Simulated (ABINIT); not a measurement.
## AlRu: geometry relaxation (part 2 of 2)

AlRu (2 atoms in the cell); Kohn-Sham DFT of a periodic cell, LDA-Teter, JTH PAW LDA v2.0, no spin polarisation (ABINIT 10.8.3); cutoff 408.17 eV, 7×7×7 k-mesh, fermi-dirac of 0.05 eV. The structure derives from an entry of the Crystallography Open Database.

### What the program printed, continued
```
 Difference of energy with previous step (new-old):
           Absolute (Ha)=-7.96095E-04
           Relative     =-8.11422E-06

--- Iteration: ( 3/50) Internal Cycle: (1/1)
--------------------------------------------------------------------------------

---SELF-CONSISTENT-FIELD CONVERGENCE--------------------------------------------

--- !BeginCycle
iteration_state: {dtset: 1, itime: 3, icycle: 1, }
solver: {iscf: 17, nstep: 80, nline: 4, wfoptalg: 10, }
tolerances: {tolvrs: 1.00E-10, }
...

     iter   Etot(hartree)      deltaE(h)  residm     nres2
 ETOT  1  -98.117221072504    -9.812E+01 2.867E-01 1.344E+00
 ETOT  2  -98.116510660130     7.104E-04 1.516E-03 1.335E+00
 ETOT  3  -98.111418472930     5.092E-03 9.171E-04 2.368E-03
 ETOT  4  -98.111582792920    -1.643E-04 3.697E-04 2.719E-03
 ETOT  5  -98.111573974088     8.819E-06 1.519E-04 1.718E-04
 ETOT  6  -98.111573883503     9.058E-08 3.758E-04 5.843E-06
 ETOT  7  -98.111573901560    -1.806E-08 3.321E-04 1.707E-06
 ETOT  8  -98.111573893952     7.607E-09 3.057E-04 1.211E-08
 ETOT  9  -98.111573894081    -1.283E-10 1.808E-04 1.563E-09
 ETOT 10  -98.111573894076     4.917E-12 3.453E-04 8.262E-11

 At SCF step   10       nres2   =  8.26E-11 < tolvrs=  1.00E-10 =>converged.

 Cartesian components of stress tensor (hartree/bohr^3)
  sigma(1 1)= -5.93748695E-06  sigma(3 2)=  0.00000000E+00
  sigma(2 2)= -5.93748695E-06  sigma(3 1)=  0.00000000E+00
  sigma(3 3)= -5.93748695E-06  sigma(2 1)=  0.00000000E+00

--- !ResultsGS
iteration_state: {dtset: 1, itime: 3, icycle: 1, }
comment   : Summary of ground state results
lattice_vectors:
- [  5.5826486,   0.0000000,   0.0000000, ]
- [  0.0000000,   5.5826486,   0.0000000, ]
- [  0.0000000,   0.0000000,   5.5826486, ]
lattice_lengths: [   5.58265,    5.58265,    5.58265, ]
lattice_angles: [ 90.000,  90.000,  90.000, ] # degrees, (23, 13, 12)
lattice_volume:   1.7398863E+02
convergence: {deltae:  4.917E-12, res2:  8.262E-11, residm:  3.453E-04, diffor: null, }
etotal    :  -9.81115739E+01
entropy   :   0.00000000E+00
fermie    :   4.65116707E-01
cartesian_stress_tensor: # hartree/bohr^3
- [ -5.93748695E-06,   0.00000000E+00,   0.00000000E+00, ]
- [  0.00000000E+00,  -5.93748695E-06,   0.00000000E+00, ]
- [  0.00000000E+00,   0.00000000E+00,  -5.93748695E-06, ]
pressure_GPa:   1.7469E-01
xred      :
- [  5.0000E-01,   5.0000E-01,   5.0000E-01, Ru]
- [  0.0000E+00,   0.0000E+00,   0.0000E+00, Al]
cartesian_forces: # hartree/bohr
- [ -0.00000000E+00,  -0.00000000E+00,  -0.00000000E+00, ]
- [ -0.00000000E+00,  -0.00000000E+00,  -0.00000000E+00, ]
force_length_stats: {min:   0.00000000E+00, max:   0.00000000E+00, mean:   0.00000000E+00, }
...

 Integrated electronic density in atomic spheres:
 ------------------------------------------------
 Atom  Sphere_radius  Integrated_density
    1        2.21047         13.82221356
    2        1.90363          0.86579981

---OUTPUT-----------------------------------------------------------------------

 Cartesian coordinates (xcart) [bohr]
  2.79132427528618E+00  2.79132427528618E+00  2.79132427528618E+00
  0.00000000000000E+00  0.00000000000000E+00  0.00000000000000E+00
 Reduced coordinates (xred)
  5.00000000000000E-01  5.00000000000000E-01  5.00000000000000E-01
  0.00000000000000E+00  0.00000000000000E+00  0.00000000000000E+00
 Cartesian forces (fcart) [Ha/bohr]; max,rms= 0.00000E+00 0.00000E+00 (free atoms)
 -0.00000000000000E+00 -0.00000000000000E+00 -0.00000000000000E+00
 -0.00000000000000E+00 -0.00000000000000E+00 -0.00000000000000E+00
 Gradient of E wrt nuclear positions in reduced coordinates (gred)
  0.00000000000000E+00  0.00000000000000E+00  0.00000000000000E+00
  0.00000000000000E+00  0.00000000000000E+00  0.00000000000000E+00
 Scale of Primitive Cell (acell) [bohr]
  5.58264855057237E+00  5.58264855057237E+00  5.58264855057237E+00
 Real space primitive translations (rprimd) [bohr]
  5.58264855057237E+00  0.00000000000000E+00  0.00000000000000E+00
  0.00000000000000E+00  5.58264855057237E+00  0.00000000000000E+00
  0.00000000000000E+00  0.00000000000000E+00  5.58264855057237E+00
 Unitary Cell Volume (ucvol) [Bohr^3]=  1.73988628436792E+02
 Angles (23,13,12)= [degrees]
  9.00000000000000E+01  9.00000000000000E+01  9.00000000000000E+01
 Lengths [Bohr]
  5.58264855057237E+00  5.58264855057237E+00  5.58264855057237E+00
 Stress tensor in cartesian coordinates (strten) [Ha/bohr^3]
 -5.93748694861784E-06  0.00000000000000E+00  0.00000000000000E+00
  0.00000000000000E+00 -5.93748694861090E-06  0.00000000000000E+00
  0.00000000000000E+00  0.00000000000000E+00 -5.93748694861090E-06
 Total energy (etotal) [Ha]= -9.81115738940756E+01

 Difference of energy with previous step (new-old):
           Absolute (Ha)=-1.12296E-04
           Relative     =-1.14458E-06

--- Iteration: ( 4/50) Internal Cycle: (1/1)
--------------------------------------------------------------------------------

---SELF-CONSISTENT-FIELD CONVERGENCE--------------------------------------------

--- !BeginCycle
iteration_state: {dtset: 1, itime: 4, icycle: 1, }
solver: {iscf: 17, nstep: 80, nline: 4, wfoptalg: 10, }
tolerances: {tolvrs: 1.00E-10, }
...

     iter   Etot(hartree)      deltaE(h)  residm     nres2
 ETOT  1  -98.111592858841    -9.811E+01 2.603E-04 4.568E-03
 ETOT  2  -98.111591886342     9.725E-07 1.202E-04 4.738E-03
 ETOT  3  -98.111573759258     1.813E-05 7.357E-05 9.822E-06
 ETOT  4  -98.111574304054    -5.448E-07 1.067E-04 7.627E-06
 ETOT  5  -98.111574278757     2.530E-08 5.536E-05 1.679E-07
 ETOT  6  -98.111574278346     4.102E-10 1.080E-04 1.330E-08
 ETOT  7  -98.111574278374    -2.804E-11 3.747E-05 5.480E-10
 ETOT  8  -98.111574278373     1.378E-12 7.189E-05 4.416E-11

 At SCF step    8       nres2   =  4.42E-11 < tolvrs=  1.00E-10 =>converged.

 Cartesian components of stress tensor (hartree/bohr^3)
  sigma(1 1)=  1.31284593E-07  sigma(3 2)=  0.00000000E+00
  sigma(2 2)=  1.31284593E-07  sigma(3 1)=  0.00000000E+00
  sigma(3 3)=  1.31284593E-07  sigma(2 1)=  0.00000000E+00

--- !ResultsGS
iteration_state: {dtset: 1, itime: 4, icycle: 1, }
comment   : Summary of ground state results
lattice_vectors:
- [  5.5840766,   0.0000000,   0.0000000, ]
- [  0.0000000,   5.5840766,   0.0000000, ]
- [  0.0000000,   0.0000000,   5.5840766, ]
lattice_lengths: [   5.58408,    5.58408,    5.58408, ]
lattice_angles: [ 90.000,  90.000,  90.000, ] # degrees, (23, 13, 12)
lattice_volume:   1.7412218E+02
convergence: {deltae:  1.378E-12, res2:  4.416E-11, residm:  7.189E-05, diffor: null, }
etotal    :  -9.81115743E+01
entropy   :   0.00000000E+00
fermie    :   4.64657823E-01
cartesian_stress_tensor: # hartree/bohr^3
- [  1.31284593E-07,   0.00000000E+00,   0.00000000E+00, ]
- [  0.00000000E+00,   1.31284593E-07,   0.00000000E+00, ]
- [  0.00000000E+00,   0.00000000E+00,   1.31284593E-07, ]
pressure_GPa:  -3.8625E-03
xred      :
- [  5.0000E-01,   5.0000E-01,   5.0000E-01, Ru]
- [  0.0000E+00,   0.0000E+00,   0.0000E+00, Al]
cartesian_forces: # hartree/bohr
- [ -0.00000000E+00,  -0.00000000E+00,  -0.00000000E+00, ]
- [ -0.00000000E+00,  -0.00000000E+00,  -0.00000000E+00, ]
force_length_stats: {min:   0.00000000E+00, max:   0.00000000E+00, mean:   0.00000000E+00, }
...

 Integrated electronic density in atomic spheres:
 ------------------------------------------------
 Atom  Sphere_radius  Integrated_density
    1        2.21047         13.82346535
    2        1.90363          0.86599552

---OUTPUT-----------------------------------------------------------------------

 Cartesian coordinates (xcart) [bohr]
  2.79203830713056E+00  2.79203830713056E+00  2.79203830713056E+00
  0.00000000000000E+00  0.00000000000000E+00  0.00000000000000E+00
 Reduced coordinates (xred)
  5.00000000000000E-01  5.00000000000000E-01  5.00000000000000E-01
  0.00000000000000E+00  0.00000000000000E+00  0.00000000000000E+00
 Cartesian forces (fcart) [Ha/bohr]; max,rms= 0.00000E+00 0.00000E+00 (free atoms)
 -0.00000000000000E+00 -0.00000000000000E+00 -0.00000000000000E+00
 -0.00000000000000E+00 -0.00000000000000E+00 -0.00000000000000E+00
 Gradient of E wrt nuclear positions in reduced coordinates (gred)
  0.00000000000000E+00  0.00000000000000E+00  0.00000000000000E+00
  0.00000000000000E+00  0.00000000000000E+00  0.00000000000000E+00
 Scale of Primitive Cell (acell) [bohr]
  5.58407661426111E+00  5.58407661426111E+00  5.58407661426111E+00
 Real space primitive translations (rprimd) [bohr]
  5.58407661426111E+00  0.00000000000000E+00  0.00000000000000E+00
  0.00000000000000E+00  5.58407661426111E+00  0.00000000000000E+00
  0.00000000000000E+00  0.00000000000000E+00  5.58407661426111E+00
 Unitary Cell Volume (ucvol) [Bohr^3]=  1.74122183543029E+02
 Angles (23,13,12)= [degrees]
  9.00000000000000E+01  9.00000000000000E+01  9.00000000000000E+01
 Lengths [Bohr]
  5.58407661426111E+00  5.58407661426111E+00  5.58407661426111E+00
 Stress tensor in cartesian coordinates (strten) [Ha/bohr^3]
  1.31284592638087E-07  0.00000000000000E+00  0.00000000000000E+00
  0.00000000000000E+00  1.31284592641556E-07  0.00000000000000E+00
  0.00000000000000E+00  0.00000000000000E+00  1.31284592655434E-07
 Total energy (etotal) [Ha]= -9.81115742783731E+01

 Difference of energy with previous step (new-old):
           Absolute (Ha)=-3.84297E-07
           Relative     =-3.91694E-09

 At Broyd/MD step   4, gradients are converged :
  max grad (force/stress) = 1.3128E-05 < tolmxf= 2.0000E-05 ha/bohr (free atoms)

================================================================================

 ----iterations are completed or convergence reached----

 Mean square residual over all n,k,spin=   25.738E-08; max=  71.895E-06
 reduced coordinates (array xred) for    2 atoms
       0.500000000000      0.500000000000      0.500000000000
       0.000000000000      0.000000000000      0.000000000000
 rms dE/dt=  0.0000E+00; max dE/dt=  0.0000E+00; dE/dt below (all hartree)
    1       0.000000000000      0.000000000000      0.000000000000
    2       0.000000000000      0.000000000000      0.000000000000

 cartesian coordinates (angstrom) at end:
    1      1.47748304309934     1.47748304309934     1.47748304309934
    2      0.00000000000000     0.00000000000000     0.00000000000000

 cartesian forces (hartree/bohr) at end:
    1     -0.00000000000000    -0.00000000000000    -0.00000000000000
    2     -0.00000000000000    -0.00000000000000    -0.00000000000000
 frms,max,avg= 0.0000000E+00 0.0000000E+00   0.000E+00  0.000E+00  0.000E+00 h/b

 cartesian forces (eV/Angstrom) at end:
    1     -0.00000000000000    -0.00000000000000    -0.00000000000000
    2     -0.00000000000000    -0.00000000000000    -0.00000000000000
 frms,max,avg= 0.0000000E+00 0.0000000E+00   0.000E+00  0.000E+00  0.000E+00 e/A
 length scales=  5.584076614261  5.584076614261  5.584076614261 bohr
              =  2.954966086199  2.954966086199  2.954966086199 angstroms
 Fermi (or HOMO) energy (hartree) =   0.46466   Average Vxc (hartree)=  -0.44776
 Eigenvalues (hartree) for nkpt=  20  k points:
 kpt#   1, nband= 14, wtk=  0.00292, kpt=  0.0000  0.0000  0.0000 (reduced coord)
  -2.17049   -1.06840   -1.06840   -1.06840    0.09895    0.32311    0.32311    0.47050
   0.47050    0.47050    0.69116    0.69116    0.69116    0.87592
      occupation numbers for kpt#   1
   2.00000    2.00000    2.00000    2.00000    2.00000    2.00000    2.00000    0.08004
   0.08004    0.08004    0.00000    0.00000    0.00000    0.00000
 prteigrs : prtvol=0 or 1, do not print more k-points.

--- !EnergyTerms
iteration_state     : {dtset: 1, itime: 4, icycle: 1, }
comment             : Components of total free energy in Hartree
kinetic             :  1.27351640495750E+01
hartree             :  2.18368744070058E+01
xc                  : -5.07171914327775E+00
Ewald energy        : -7.42172558188216E+01
psp_core            :  2.93258914660817E+00
local_psp           : -6.32689533276996E+01
PAW spherical_terms :  6.94233730590052E+00
internal            : -9.81109633807094E+01
'-kT*entropy'       : -6.12440448851683E-04
total_energy        : -9.81115758211582E+01
total_energy_eV     : -2.66975198487139E+03
...

--- !EnergyTermsDC
iteration_state     : {dtset: 1, itime: 4, icycle: 1, }
comment             : '"Double-counting" decomposition of free energy'
band_energy         : -6.88146960457849E+00
Ewald energy        : -7.42172558188216E+01
psp_core            :  2.93258914660817E+00
xc_dc               : -2.05816422428289E+01
PAW spherical_terms :  6.36816681696496E-01
internal            : -9.81109618379243E+01
'-kT*entropy'       : -6.12440448851683E-04
total_energy_dc     : -9.81115742783731E+01
total_energy_dc_eV  : -2.66975194289007E+03
...

--- !EnergyTermsWithPAWCore
iteration_state     : {dtset: 1, itime: 4, icycle: 1, }
comment             : 'Components of total free energy, including PAW core contributions'
Total energy        : -4.76862491943006E+03
Total energy DC     : -4.76862491788727E+03
Total energy (eV)   : -1.29760894544821E+05
Total energy DC (eV): -1.29760894502840E+05
...

 Cartesian components of stress tensor (hartree/bohr^3)
  sigma(1 1)=  1.31284593E-07  sigma(3 2)=  0.00000000E+00
  sigma(2 2)=  1.31284593E-07  sigma(3 1)=  0.00000000E+00
  sigma(3 3)=  1.31284593E-07  sigma(2 1)=  0.00000000E+00

-Cartesian components of stress tensor (GPa)         [Pressure= -3.8625E-03 GPa]
- sigma(1 1)=  3.86252607E-03  sigma(3 2)=  0.00000000E+00
- sigma(2 2)=  3.86252607E-03  sigma(3 1)=  0.00000000E+00
- sigma(3 3)=  3.86252607E-03  sigma(2 1)=  0.00000000E+00

== END DATASET(S) ==============================================================
================================================================================

 -outvars: echo values of variables after computation  --------
            acell      5.5840766143E+00  5.5840766143E+00  5.5840766143E+00 Bohr
           etotal     -9.8111574278E+01
            fcart     -0.0000000000E+00 -0.0000000000E+00 -0.0000000000E+00
                      -0.0000000000E+00 -0.0000000000E+00 -0.0000000000E+00
           strten      1.3128459264E-07  1.3128459264E-07  1.3128459266E-07
                       0.0000000000E+00  0.0000000000E+00  0.0000000000E+00
           xangst      1.4774830431E+00  1.4774830431E+00  1.4774830431E+00
                       0.0000000000E+00  0.0000000000E+00  0.0000000000E+00
             xred      5.0000000000E-01  5.0000000000E-01  5.0000000000E-01
                       0.0000000000E+00  0.0000000000E+00  0.0000000000E+00
 Calculation completed.
```

### Trajectory as extended XYZ (Å, eV, eV/Å), 4 frames, from step=0 to step=3
```
2
Lattice="2.9916 0.0000 0.0000 0.0000 2.9916 0.0000 0.0000 0.0000 2.9916" Properties=species:S:1:pos:R:3:forces:R:3 step=0 energy=-2669.72721
Ru    1.4958    1.4958    1.4958    0.0000   0.0000   0.0000
Al    0.0000    0.0000    0.0000    0.0000   0.0000   0.0000
2
Lattice="2.9676 0.0000 0.0000 0.0000 2.9676 0.0000 0.0000 0.0000 2.9676" Properties=species:S:1:pos:R:3:forces:R:3 step=1 energy=-2669.74888
Ru    1.4838    1.4838    1.4838    0.0000   0.0000   0.0000
Al    0.0000    0.0000    0.0000    0.0000   0.0000   0.0000
2
Lattice="2.9542 0.0000 0.0000 0.0000 2.9542 0.0000 0.0000 0.0000 2.9542" Properties=species:S:1:pos:R:3:forces:R:3 step=2 energy=-2669.75193
Ru    1.4771    1.4771    1.4771    0.0000   0.0000   0.0000
Al    0.0000    0.0000    0.0000    0.0000   0.0000   0.0000
2
Lattice="2.9550 0.0000 0.0000 0.0000 2.9550 0.0000 0.0000 0.0000 2.9550" Properties=species:S:1:pos:R:3:forces:R:3 step=3 energy=-2669.75194
Ru    1.4775    1.4775    1.4775    0.0000   0.0000   0.0000
Al    0.0000    0.0000    0.0000    0.0000   0.0000   0.0000
```

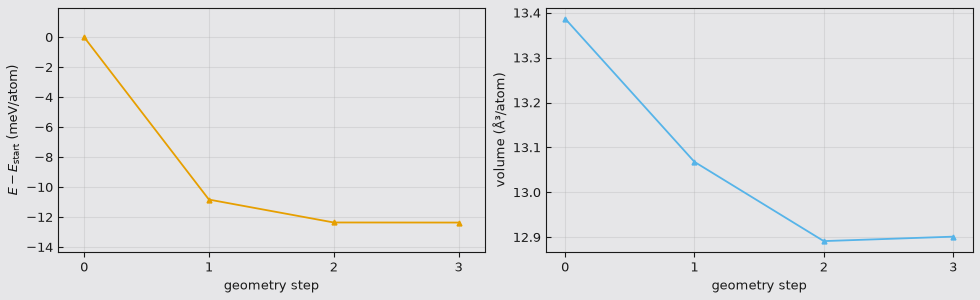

**Figure 1.** Progress of the relaxation, step by step (steps are counted from 0).

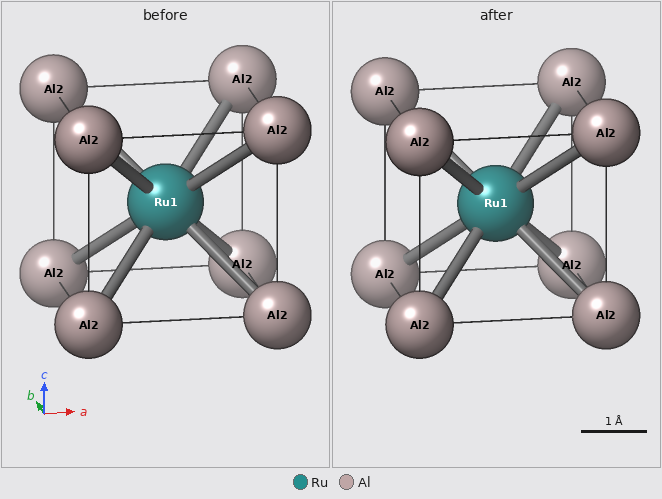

**Figure 2.** Before (left) and after (right) the relaxation, at one scale (ball-and-stick view of the cell of the calculation, seen slightly off an axis). No atom moves by more than 0.005 Å relative to the cell. The drawn cell changes as follows: a = b = c 2.992 → 2.955 Å (−1.2 %); the volume changes by −3.6 %. Among the contacts that change: Ru1–Al2 2.591 → 2.559 Å. The space group stays Pm-3m (No. 221). Over 3 geometry steps the energy falls by 12.4 meV per atom. All forces vanish by symmetry, so only the cell relaxes. (Atoms are counted from 1 in the order of the input.)

This output came from the following input.

### The input
```
# Pseudopotentials
pp_dirpath "./"
pseudos "Ru.LDA_PW-JTH.xml, Al.LDA_PW-JTH.xml"

# Structure
acell 3*1.0 Angstrom
rprim
     2.9916000000     0.0000000000     0.0000000000
     0.0000000000     2.9916000000     0.0000000000
     0.0000000000     0.0000000000     2.9916000000
ntypat 2
znucl 44 13
natom 2
typat 1 2
chkprim 0
chksymtnons 0
tolsym 1.0e-6
xred
            1/2            1/2            1/2
            0.0            0.0            0.0

# Plane-wave basis
ecut 15.0
pawecutdg 30.0
ecutsm 0.5

# k points
kptopt 1
ngkpt 7 7 7
nshiftk 1
shiftk 0.0 0.0 0.0

# Exchange and correlation
ixc 1

# Bands and occupations
nband 14
occopt 3
tsmear 0.05 eV

# SCF cycle
nstep 80
tolvrs 1.0e-10

# Output
iomode 3
prteig 0
prtebands 0
prtwf 0
prtden 0

# Relaxation
ionmov 2
optcell 2
ntime 50
tolmxf 2.0e-5
dilatmx 1.08
```

Command:
```bash
abinit run.abi > log 2>&1
```

### Results in brief

```csv
quantity,value
outcome,converged
space group (tolerance 0.01 Å),Pm-3m (221)
electrons treated,19
free energy,−2669.7519 eV
Fermi energy,12.644 eV
gap on the k-point mesh,none (metallic)
pressure,0.00 GPa
final volume,25.80 Å³
largest force (length of the vector) at the end,under 0.001 eV/Å
final cell,"a = 2.955 Å, b = 2.955 Å, c = 2.955 Å, α = 90.00°, β = 90.00°, γ = 90.00°"
hardware,"1 thread of Arm Neoverse N1, 24 GiB of memory available, shared host"
```
